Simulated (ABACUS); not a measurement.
**Band-structure run, with input and output: Cs**

- system: Cs (Im-3m, 1 atom in the cell)
- method: Kohn-Sham DFT of a periodic cell, PBEsol, PseudoDojo NC SR 0.5 PBE standard, no spin polarisation (ABACUS 3.10.1)

The structure derives from a Materials Project entry. It belongs to a series of runs on one base structure; here: bands on the converged density.

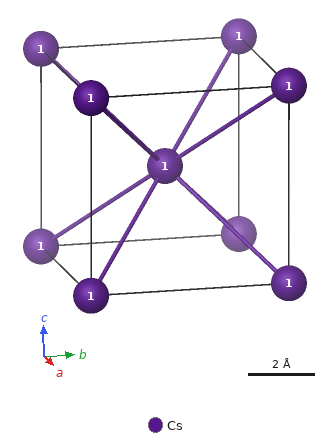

Fig. 1: The input geometry (ball-and-stick view of the cell 2 times as large as that of the calculation, set on its symmetry axes, seen slightly off an axis; atoms are numbered from 1 in the order of the input). Near neighbours in the crystal (not all of them lie inside the picture): Cs has 8 Cs at 5.42 Å.

The input
```
INPUT_PARAMETERS
suffix              Cs
calculation         nscf
basis_type          pw
pseudo_dir          ./
symmetry            -1
dft_functional      pbesol
ecutwfc             50.0
pseudo_rcut         10
nspin               1
nbands              15
ks_solver           dav
smearing_method     fd
smearing_sigma      0.00367493
scf_thr             1e-08
scf_nmax            100
mixing_type         broyden
mixing_beta         0.7
init_chg            file
pw_diag_thr         1e-07
out_band            1
kpar                4
```

File STRU
```
ATOMIC_SPECIES
Cs 132.9055 Cs.upf

LATTICE_CONSTANT
1.8897261246

LATTICE_VECTORS
5.4186604400 0.0000000000 0.0000000000
-1.8062201463 5.1087620562 0.0000000000
-1.8062201463 -2.5543810273 4.4243177231

ATOMIC_POSITIONS
Direct

Cs
0.0
1
0.0000000000 0.0000000000 0.0000000000 1 1 1
```

File KPT
```
K_POINTS
8
Line
0.00000000 0.00000000 0.00000000 10 // G
0.50000000 -0.50000000 0.50000000 10 // H
0.00000000 0.00000000 0.50000000 10 // N
0.00000000 0.00000000 0.00000000 10 // G
0.25000000 0.25000000 0.25000000 10 // P
0.50000000 -0.50000000 0.50000000 1 // H
0.25000000 0.25000000 0.25000000 10 // P
0.00000000 0.00000000 0.50000000 1 // N
```

Hardware: 4 threads of Intel Xeon @ 2.50GHz (Skylake/Cascade Lake), 16 GiB of memory available, shared host.

Run as:
```bash
OMP_NUM_THREADS=1 mpirun -np 4 abacus > log
```

The program's output
```
ABACUS v3.10.1

               Atomic-orbital Based Ab-initio Computation at UStc

 ------------------------------------------------------------------------------------

 READING GENERAL INFORMATION
                           global_out_dir = OUT.Cs/
                           global_in_card = INPUT
                               pseudo_dir = ./
                              orbital_dir =
                                    DSIZE = 4
                                    GSIZE = 1

 READING UNITCELL INFORMATION
                                    ntype = 1
                  lattice constant (Bohr) = 1.88973
              lattice constant (Angstrom) = 1

 READING ATOM TYPE 1
                               atom label = Cs
                      L=0, number of zeta = 1
                      L=1, number of zeta = 1
                      L=2, number of zeta = 1
             number of atom for this type = 1

                        TOTAL ATOM NUMBER = 1
DIRECT COORDINATES
    atom                   x                   y                   z     mag                  vx                  vy                  vz
taud_Cs1            0.0000000000        0.0000000000        0.0000000000  0.0000        0.0000000000        0.0000000000        0.0000000000

                          Volume (Bohr^3) = 826.515
                             Volume (A^3) = 122.477

 Lattice vectors: (Cartesian coordinate: in unit of a_0)
             +5.41866                  +0                  +0
             -1.80622            +5.10876                  +0
             -1.80622            -2.55438            +4.42432
 Reciprocal vectors: (Cartesian coordinate: in unit of 2 pi/a_0)
            +0.184547          +0.0652474           +0.113012
                   -0           +0.195742           +0.113012
                   +0                  -0           +0.226024
 The esolver type has been set to : ksdft_pw

                PAO radial cut off (Bohr) = 10

 Read in pseudopotential file is Cs.upf
                     pseudopotential type = NC
          exchange-correlation functional = PBE
                 nonlocal core correction = 1
                        valence electrons = 9
                                     lmax = 3
                           number of zeta = 3
                     number of projectors = 8
                           L of projector = 0
                           L of projector = 0
                           L of projector = 1
                           L of projector = 1
                           L of projector = 2
                           L of projector = 2
                           L of projector = 3
                           L of projector = 3
 XC functional updated to : pbesol
          exchange-correlation functional = PBESOL
     initial pseudo atomic orbital number = 5

 SETUP THE ELECTRONS NUMBER
            electron number of element Cs = 9
      total electron number of element Cs = 9
            AUTOSET number of electrons:  = 9
                           occupied bands = 5
                                   NBANDS = 15
                                   NLOCAL = 9

%%%%%%%%%%%%%%%%%%%%%%%%%%%%%%%%%%%%%%%%%%%%%%%%%%%%%%%%%%%%%%%%%%%%%%%%%%%%%%%%%%%%%%%%%%%%%%%%%%%%%%%%%%
 Warning: the number of valence electrons in pseudopotential > 1 for Cs: [Xe] 6s1
 Pseudopotentials with additional electrons can yield (more) accurate outcomes, but may be less efficient.
 If you're confident that your chosen pseudopotential is appropriate, you can safely ignore this warning.
%%%%%%%%%%%%%%%%%%%%%%%%%%%%%%%%%%%%%%%%%%%%%%%%%%%%%%%%%%%%%%%%%%%%%%%%%%%%%%%%%%%%%%%%%%%%%%%%%%%%%%%%%%

 SETUP THE PLANE WAVE BASIS
 energy cutoff for charge/potential (unit:Ry) = 200
            fft grid for charge/potential = [ 48, 48, 48 ]
                        fft grid division = [ 1, 1, 1 ]
        big fft grid for charge/potential = [ 48, 48, 48 ]
                                     nbxx = 110592
                                     nrxx = 110592

 SETUP PLANE WAVES FOR CHARGE/POTENTIAL
                    number of plane waves = 39375
                         number of sticks = 1571

 PARALLEL PW FOR CHARGE/POTENTIAL
     PROC   COLUMNS(POT)             PW
        1           1571          39375
 --------------- sum -------------------
        1           1571          39375
                            number of |g| = 327
                                  max |g| = 18.0847
                                  min |g| = 0

----------- Double Check Mixing Parameters Begin ------------
mixing_type: broyden
mixing_beta: 0.7
mixing_gg0: 1
mixing_gg0_min: 0.1
mixing_ndim: 8
----------- Double Check Mixing Parameters End ------------

 SETUP K-POINTS
                                    nspin = 1
                                   nkstot = 62
K-POINTS DIRECT COORDINATES
 KPOINTS    DIRECT_X    DIRECT_Y    DIRECT_Z  WEIGHT
       1  0.00000000  0.00000000  0.00000000  1.0000
       2  0.05000000 -0.05000000  0.05000000  1.0000
       3  0.10000000 -0.10000000  0.10000000  1.0000
       4  0.15000000 -0.15000000  0.15000000  1.0000
       5  0.20000000 -0.20000000  0.20000000  1.0000
       6  0.25000000 -0.25000000  0.25000000  1.0000
       7  0.30000000 -0.30000000  0.30000000  1.0000
       8  0.35000000 -0.35000000  0.35000000  1.0000
       9  0.40000000 -0.40000000  0.40000000  1.0000
      10  0.45000000 -0.45000000  0.45000000  1.0000
      11  0.50000000 -0.50000000  0.50000000  1.0000
      12  0.45000000 -0.45000000  0.50000000  1.0000
      13  0.40000000 -0.40000000  0.50000000  1.0000
      14  0.35000000 -0.35000000  0.50000000  1.0000
      15  0.30000000 -0.30000000  0.50000000  1.0000
      16  0.25000000 -0.25000000  0.50000000  1.0000
      17  0.20000000 -0.20000000  0.50000000  1.0000
      18  0.15000000 -0.15000000  0.50000000  1.0000
      19  0.10000000 -0.10000000  0.50000000  1.0000
      20  0.05000000 -0.05000000  0.50000000  1.0000
      21  0.00000000  0.00000000  0.50000000  1.0000
      22  0.00000000  0.00000000  0.45000000  1.0000
      23  0.00000000  0.00000000  0.40000000  1.0000
      24  0.00000000  0.00000000  0.35000000  1.0000
      25  0.00000000  0.00000000  0.30000000  1.0000
      26  0.00000000  0.00000000  0.25000000  1.0000
      27  0.00000000  0.00000000  0.20000000  1.0000
      28  0.00000000  0.00000000  0.15000000  1.0000
      29  0.00000000  0.00000000  0.10000000  1.0000
      30  0.00000000  0.00000000  0.05000000  1.0000
[... 32 further k points ...]

           k-point number in this process = 16
       minimum distributed K point number = 15

[... K-POINTS CARTESIAN COORDINATES: 16 rows ...]

[... K-POINTS DIRECT COORDINATES: 16 rows ...]

 SETUP PLANE WAVES FOR WAVE FUNCTIONS
     energy cutoff for wavefunc (unit:Ry) = 50
              fft grid for wave functions = [ 48, 48, 48 ]
                    number of plane waves = 6099
                         number of sticks = 459

 PARALLEL PW FOR WAVE FUNCTIONS
     PROC   COLUMNS(POT)             PW
        1            459           6099
 --------------- sum -------------------
        1            459           6099

 SETUP NONLOCAL PSEUDOPOTENTIALS IN PLANE WAVE BASIS
 Cs non-local projectors:
 projector 1 L=0
 projector 2 L=0
 projector 3 L=1
 projector 4 L=1
 projector 5 L=2
 projector 6 L=2
 projector 7 L=3
 projector 8 L=3
      TOTAL NUMBER OF NONLOCAL PROJECTORS = 32

 Init Non-Local PseudoPotential table :
 Init Non-Local-Pseudopotential done.

                                     npwx = 4957

 Make real space PAO into reciprocal space.
       max mesh points in Pseudopotential = 1001
     dq(describe PAO in reciprocal space) = 0.01
                                    max q = 853

 number of pseudo atomic orbitals for Cs is 3
WARNING: norm of atomic wavefunction # 3 of atomic type Cs is 0.980742, renormalized

 -------------------------------------------
 NONSELF-CONSISTENT
 -------------------------------------------
                                 init_chg = file
 try to read charge from file
 Read in the charge density: OUT.Cs//Cs-CHARGE-DENSITY.restart

 PW ALGORITHM --------------- ION=   1  ELEC=   1--------------------------------
 k(1/62) Iter steps (avg)=21 threshold=1e-07
 k(2/62) Iter steps (avg)=22 threshold=1e-07
 k(3/62) Iter steps (avg)=19 threshold=1e-07
 k(4/62) Iter steps (avg)=18 threshold=1e-07
 k(5/62) Iter steps (avg)=25 threshold=1e-07
 k(6/62) Iter steps (avg)=26 threshold=1e-07
 k(7/62) Iter steps (avg)=26 threshold=1e-07
 k(8/62) Iter steps (avg)=30 threshold=1e-07
 k(9/62) Iter steps (avg)=53 threshold=1e-07
 k(10/62) Iter steps (avg)=39 threshold=1e-07
 k(11/62) Iter steps (avg)=23 threshold=1e-07
 k(12/62) Iter steps (avg)=30 threshold=1e-07
 k(13/62) Iter steps (avg)=26 threshold=1e-07
 k(14/62) Iter steps (avg)=33 threshold=1e-07
 k(15/62) Iter steps (avg)=25 threshold=1e-07
 k(16/62) Iter steps (avg)=22 threshold=1e-07
[... levels at 16 k points of this process ...]

 Density error is 0.00000000000
                          Error Threshold = 1.00000000000e-07
----------------------------------------------------------
     Energy           Rydberg                 eV
----------------------------------------------------------
 E_KohnSham     -46.6273853137       -634.3981231085
 E_KS(sigma->0) -46.6271491381       -634.3949097737
 E_Harris       -46.6273853137       -634.3981231085
 E_band         -6.9757729148        -94.9102595954
 E_one_elec     -18.4966824059       -251.6602748167
 E_Hartree      10.3089186609        140.2600340064
 E_xc           -13.5084325099       -183.7916531829
 E_Ewald        -24.9307167075       -339.1998024457
 E_entropy(-TS) -0.0004723513        -0.0064266695
 E_descf        0.0000000000         0.0000000000
 E_exx          0.0000000000         0.0000000000
 E_Fermi        0.1582665711         2.1533271698
----------------------------------------------------------

 charge density convergence is achieved
 final etot is -634.39812311 eV
 EFERMI = 2.1533271698 eV

 STATE ENERGY(eV) AND OCCUPATIONS    NSPIN == 1
 1/16 kpoint (Cartesian) = 0.0000 0.0000 0.0000 (4921 pws)
       1       -21.8923      0.0322581
       2       -8.67466      0.0322581
       3       -8.67466      0.0322581
       4       -8.67466      0.0322581
       5       0.304826      0.0322581
       6        4.36178    2.11943e-21
       7        4.36178    2.11943e-21
       8        4.36178    2.11942e-21
       9        5.18701    1.44013e-28
      10        5.18701    1.44013e-28
      11        7.07987    5.21511e-45
      12        7.07987    5.21510e-45
      13        7.07987    5.21509e-45
      14        9.88754    2.13844e-69
      15        9.88754    2.13843e-69

 2/16 kpoint (Cartesian) = 0.0092274 -0.0065247 0.011301 (4945 pws)
       1       -21.8921      0.0322581
       2       -8.67843      0.0322581
       3       -8.67653      0.0322581
       4       -8.67653      0.0322581
       5       0.357135      0.0322581
       6        4.32381    4.52958e-21
       7        4.32381    4.52957e-21
       8        4.39117    1.17761e-21
       9        5.01712    4.30567e-27
      10        5.23154    5.91082e-29
      11        7.20474    4.29168e-46
      12        7.20474    4.29166e-46
      13        7.27125    1.13473e-46
      14        9.12572    8.85507e-63
      15        9.84094    5.43089e-69

 3/16 kpoint (Cartesian) = 0.018455 -0.013049 0.022602 (4957 pws)
       1       -21.8914      0.0322581
       2       -8.68881      0.0322581
       3       -8.68199      0.0322581
       4       -8.68199      0.0322581
       5       0.511247      0.0322581
       6        4.23560    2.64367e-20
       7        4.23560    2.64366e-20
       8        4.47868    2.04572e-22
       9        4.64342    7.58562e-24
      10        5.35730    4.77787e-30
      11        7.55130    4.19229e-49
      12        7.55130    4.19225e-49
      13        7.70049    2.12116e-50
      14        8.14343    3.01455e-54
      15        9.68233    1.29580e-67

 4/16 kpoint (Cartesian) = 0.027682 -0.019574 0.033904 (4953 pws)
       1       -21.8903      0.0322581
       2       -8.70342      0.0322581
       3       -8.69059      0.0322581
       4       -8.69059      0.0322581
       5       0.758867      0.0322581
       6        4.14626    1.57854e-19
       7        4.14626    1.57854e-19
       8        4.22326    3.38410e-20
       9        4.62235    1.15615e-23
      10        5.52422    1.69601e-31
      11        7.27538    1.04473e-46
      12        8.05909    1.62862e-53
      13        8.05909    1.62860e-53
      14        8.18539    1.30265e-54
      15        9.38108    5.35947e-65

 5/16 kpoint (Cartesian) = 0.036909 -0.026099 0.045205 (4957 pws)
       1       -21.8890      0.0322581
       2       -8.71916      0.0322581
       3       -8.70157      0.0322581
       4       -8.70157      0.0322581
       5        1.08627      0.0322581
       6        3.82220    1.03027e-16
       7        4.09382    4.50571e-19
       8        4.09382    4.50571e-19
       9        4.81836    2.29338e-25
      10        5.55639    8.91208e-32
      11        6.73126    5.56153e-42
      12        8.60060    3.22379e-58
      13        8.60060    3.22357e-58
      14        8.63737    1.54514e-58
      15        9.02194    7.05623e-62

 6/16 kpoint (Cartesian) = 0.046137 -0.032624 0.056506 (4945 pws)
       1       -21.8876      0.0322581
       2       -8.73325      0.0322581
       3       -8.71395      0.0322581
       4       -8.71395      0.0322581
       5        1.47296      0.0322580
       6        3.46601    1.27882e-13
       7        4.09913    4.05143e-19
       8        4.09913    4.05143e-19
       9        5.06027    1.81661e-27
      10        5.19579    1.20819e-28
      11        6.76977    2.57441e-42
      12        8.31935    8.93780e-56
      13        8.31935    8.93777e-56
      14        9.02520    6.61155e-62
      15        9.47744    7.80208e-66

[... levels at 10 further k points ...]

 --------------------------------------------
 !FINAL_ETOT_IS -634.3981231084671 eV
 --------------------------------------------

 Output bands in file: OUT.Cs/BANDS_1.dat
```

Standard output
```
ABACUS v3.10.1

               Atomic-orbital Based Ab-initio Computation at UStc

 dft_functional readin is: pbesol
 dft_functional in pseudopot file is: PBE
 Please make sure this is what you need

%%%%%%%%%%%%%%%%%%%%%%%%%%%%%%%%%%%%%%%%%%%%%%%%%%%%%%%%%%%%%%%%%%%%%%%%%%%%%%%%%%%%%%%%%%%%%%%%%%%%%%%%%
 Warning: the number of valence electrons in pseudopotential > 1 for Cs: [Xe] 6s1
 Pseudopotentials with additional electrons can yield (more) accurate outcomes, but may be less efficient.
 If you're confident that your chosen pseudopotential is appropriate, you can safely ignore this warning.
%%%%%%%%%%%%%%%%%%%%%%%%%%%%%%%%%%%%%%%%%%%%%%%%%%%%%%%%%%%%%%%%%%%%%%%%%%%%%%%%%%%%%%%%%%%%%%%%%%%%%%%%%

 UNIFORM GRID DIM        : 48 * 48 * 48
 UNIFORM GRID DIM(BIG)   : 48 * 48 * 48
 ---------------------------------------------------------
 ---------------------------------------------------------
 SPIN    KPOINTS         PROCESSORS  THREADS
 1       62              4           4
 ---------------------------------------------------------
 Use plane wave basis
 ---------------------------------------------------------
 ELEMENT NATOM       XC
 Cs      1
 ---------------------------------------------------------
 Initial plane wave basis and FFT box
 ---------------------------------------------------------
 -------------------------------------------
 NONSELF-CONSISTENT :
 -------------------------------------------
 START CHARGE      : file
 ITER       ETOT/eV          EDIFF/eV         DRHO     TIME/s
 DA1     -6.34398123e+02   0.00000000e+00   0.0000e+00  12.41
```

Results in brief

```tsv
quantity	value
outcome	converged
space group (tolerance 0.01 Å)	Im-3m (229)
electrons treated	9
Fermi energy of the self-consistent step	1.965 eV
wall time	13 s (CPU time 52 s)
peak memory	0.4 GiB
```
